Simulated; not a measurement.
**Al9HC (slab): density, localisation and related maps**

Input file:

```
crystal:
  lattice:
    - [2.8362844918, 0.0, 0.0]
    - [-1.4181422459, 2.4562944222, 0.0]
    - [0.0, 0.0, 38.7442989108]
  atoms:
    - { symbol: Al, position: [0.3333333333, 0.6666666667, 0.219387116] }
    - { symbol: Al, position: [0.0, 0.0, 0.2795388656] }
    - { symbol: Al, position: [0.6666666667, 0.3333333333, 0.3396906151] }
    - { symbol: Al, position: [0.0, 0.0, 0.3998423647] }
    - { symbol: Al, position: [0.3333333333, 0.6666666667, 0.4594894326] }
    - { symbol: Al, position: [0.0, 0.0, 0.51911165] }
    - { symbol: Al, position: [0.6666666667, 0.3333333333, 0.5796832751] }
    - { symbol: Al, position: [0.0, 0.0, 0.6396952382] }
    - { symbol: Al, position: [0.3333333333, 0.6666666667, 0.7004536883] }
    - { symbol: C, position: [-0.1666666667, -0.3333333333, 0.7360718319] }
    - { symbol: H, position: [-0.1666666667, -0.3333333333, 0.7644631057] }
basis:
  ecutwfc: 420
kpoints:
  mp_grid: { grid: [12, 12, 1] }
hamiltonian:
  xc: pbesol
scf:
  occupations: { method: gaussian, width: 0.1 }
output:
  forces: true
  eigenvalues: true
  write_density: true
  write_potential: true
  elf: true
  volumetric_format: npy
relax:
  adjacent_minimum: "off"
  f_tol: 0.03
  max_steps: 70
  constraints: [{ sites: [0, 1, 2, 3] }]
efield:
  axis: 3
  dipole_correction: true
  ramp_width: 0.04
```

Run with:

```sh
dft run input.yaml --threads 1 --pin off --max-ram 2560MiB --backend cpu --events-out ev --progress --plain --runs-dir out
```

The fields are those of the relaxed geometry.

Computed with DFT PBEsol, scalar-relativistic, plane waves, PAW.

Core electrons are frozen (PAW), and the valence fields are smoothed inside the atomic spheres.

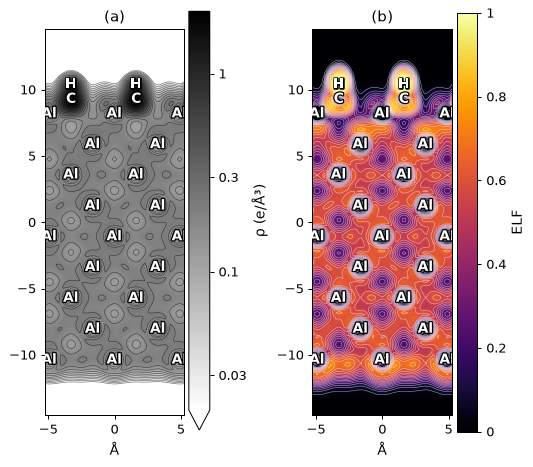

Figure 1. (a) valence charge density (pseudo); (b) electron localisation function on the (110) plane of the calculation cell, a cut from vacuum to vacuum.

Describe what can be read from this map.

The section cuts through Al, C and H sites. C–H (1.10 Å): ρ is about 1.9 e/Å³ halfway; the ELF climbs to about 1 towards the hydrogen, as it does in any bond to H (an ordinary covalent bond to hydrogen). Al–C (1.96 Å): ρ is about 0.6 e/Å³ halfway; the ELF peaks at about 0.90 between the atoms. Al–Al (2.81 Å): ρ is about 0.21 e/Å³ halfway; the ELF peaks at about 0.65 between the atoms. Al–Al (2.86 Å): the density is about 0.2 e/Å³ at the midpoint; the ELF peaks at about 0.60 between the atoms. The density dies away to nearly zero in the vacuum.

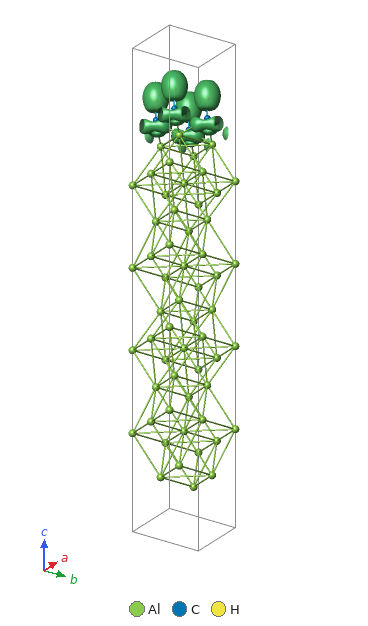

Figure 2. Isosurface of the ELF at 0.8 (green), seen at an oblique angle. Core shells and regions of very low density are left out. Sticks mark near contacts.

What do the ELF domains correspond to?

The surface consists of one region around a hydrogen nucleus and one region on C in which the atom's valence shell and bonds are merged, counted in one cell of 11 atoms. Counts are for one cell; the picture repeats the cell along the surface.

Metal or insulator at this level of theory?

It has no gap at the Fermi level in this calculation.

The PBEsol relaxation behind this (11 atoms in its input) took 4.3 min (wall time) on one thread of Intel Xeon 6975P-C (Granite Rapids), with a peak memory of 0.67 GiB. The host was shared, and the program was a development build.
